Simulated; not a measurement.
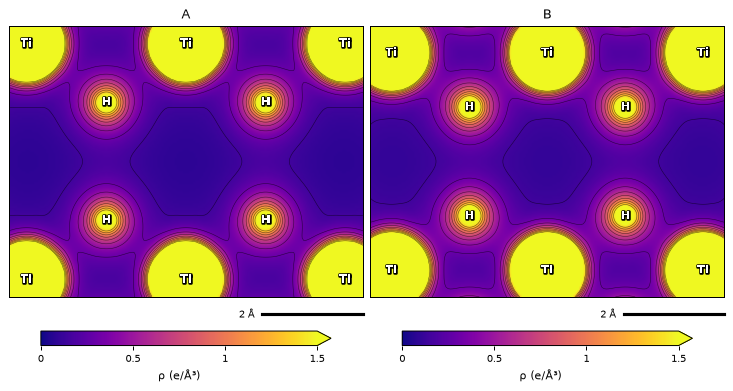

TiH2. The valence pseudo-density of two cells that differ in size and shape, on the (110) plane of each (indices in the axes of the calculation cell), at one length scale and on one colour scale: A has 7.8 Å³ an atom and B 6.9.

Space group I4/mmm; computed without spin polarisation.

These are results of an electronic-structure code, DFT r2SCAN, scalar-relativistic, plane waves, PAW, not measurements.

The density is the valence pseudo-density of a PAW calculation; it isn't the true density close to the nuclei.

**What does the compression do to the bonding and the properties?**

From the larger cell to the smaller, the shortest Ti–H contact goes from 1.97 to 1.89 Å, and the density at its midpoint from 0.39 to 0.48 e/Å³; the pressure goes from −12 to 3.8 GPa.

Timing: of two timed runs behind this (r2SCAN single point; inputs of 3 atoms), the shorter took 19 s of wall time and the longer 20 s, on one thread of Arm Neoverse V2. The hosts were shared with other jobs. The program was a development build.
